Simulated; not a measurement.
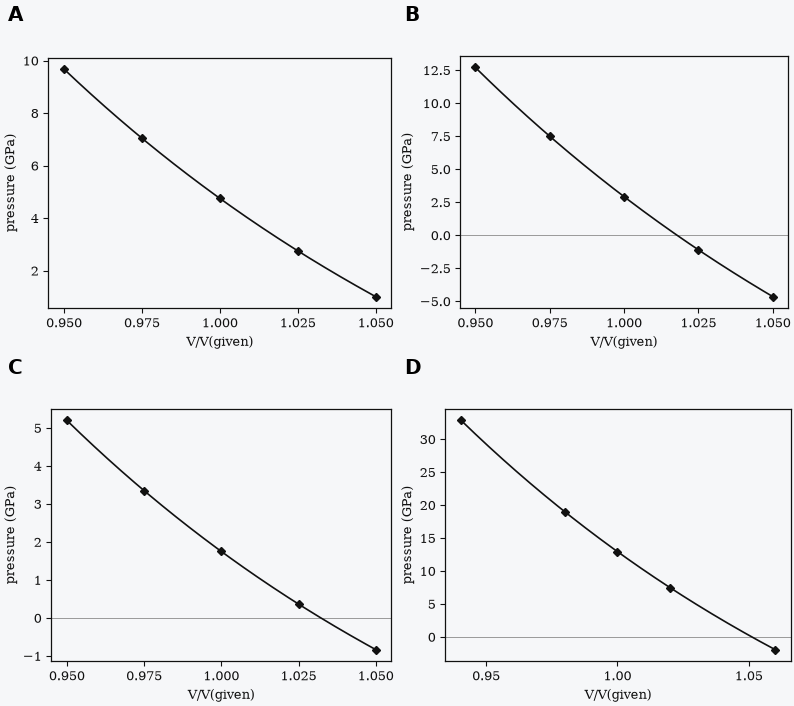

Each panel shows the pressure against V/V(given) for one of these solids: NbRu, P4/mmm (No. 123), 15.2 Å³/atom; SnAs, Fm-3m (No. 225), 22.9 Å³/atom; SnSb, R-3m (No. 166), 28.7 Å³/atom; YN, Fm-3m (No. 225), 14.5 Å³/atom.

Method: periodic Kohn-Sham DFT of a crystal at fixed atoms, scaled to the stated factor times the given cell; pressure positive in compression, energy less spherical unpolarised free atoms. Level: PBE.

Match the panels to the solids.

A is SnAs (pressure from 1.013 GPa to 9.680 GPa); B is YN (pressure from −4.6 GPa to 12.7 GPa); C is SnSb (pressure from −0.830 GPa to 5.201 GPa); D is NbRu (pressure from −1.9 GPa to 32.9 GPa).

For NbRu, limits of the calculation: field gradient without spin-orbit coupling on heavy atoms; no gap: field gradients move with the k mesh; shape and atomic fractions are frozen while scaling, which makes layered, chain and framework solids too stiff.

For SnAs, limits of the calculation: the volumes run don't bracket the minimum of the energy, so any equilibrium value is extrapolated.

For SnSb, limits of the calculation: field gradient without spin-orbit coupling on heavy atoms; no gap: field gradients move with the k mesh; no spin-orbit coupling on heavy atoms; shape and atomic fractions are frozen while scaling, which makes layered, chain and framework solids too stiff.

For YN, limits of the calculation: small gap, it may come from the mesh.

Timing: 20 timed runs behind this (inputs of 2 atoms) took 1.6 to 25 s of wall time each (median 5.3 s), on one thread (processor not recorded). The program was a development build.
